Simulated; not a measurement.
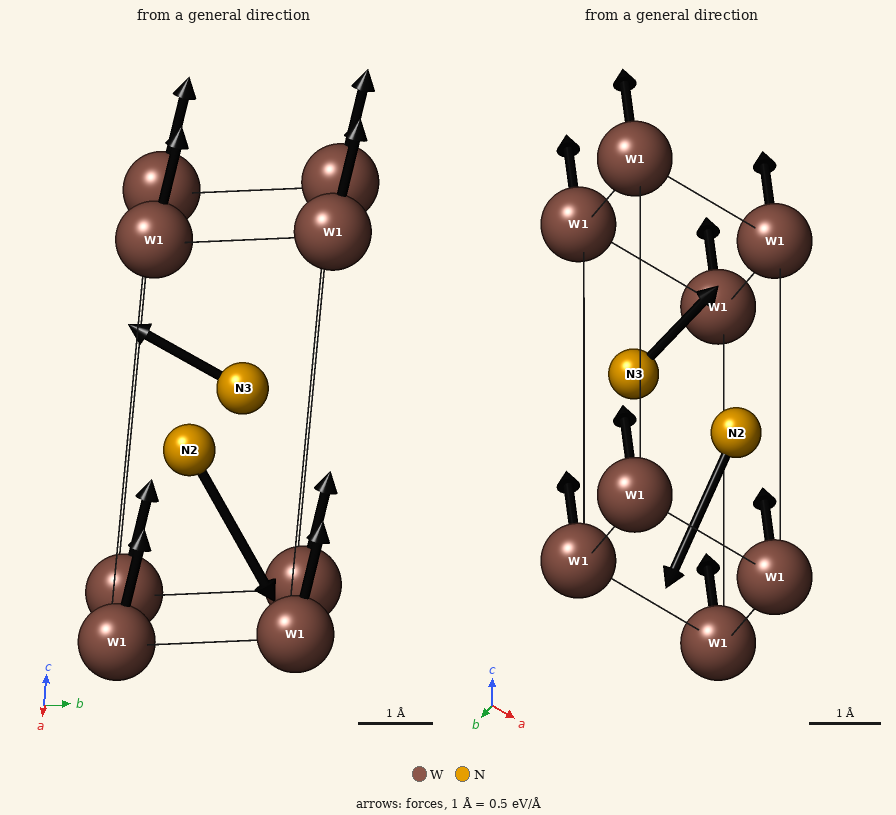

View from two general directions, drawn as a spheres-only model. Atoms at the boundary of the cell (the run's own, in a reduced setting) (the box) are drawn once for each face, edge or corner they touch. The arrows are the computed forces on the atoms.

System: WN2. Level of theory and settings: unnamed code, DFT PBE, scalar-relativistic, plane waves, PAW, a kinetic-energy cutoff of 420 eV, k-points about 0.18 Å⁻¹ apart, Gaussian smearing of 0.1 eV, no spin polarisation.

Q: Is the structure at a minimum of the energy?

A: No. The atoms still feel forces of up to about 1.1 eV/Å, far above a usual threshold of 0.01 to 0.03 eV/Å.

Q: Name the atom under the greatest force.

A: N2, about 1.1 eV/Å.

Q: How do the mean forces compare between the elements?

A: Mean magnitudes: about W 0.57 eV/Å, N 0.89 eV/Å.

It goes back to a structure as deposited in the Crystallography Open Database. The cell was then strained or its atoms displaced on purpose. The program was used for an electronic-structure calculation on it.

Timing: the PBE single point behind this (3 atoms in its input) needed 42 s (wall time) on one thread (processor not recorded). The program was a development build.
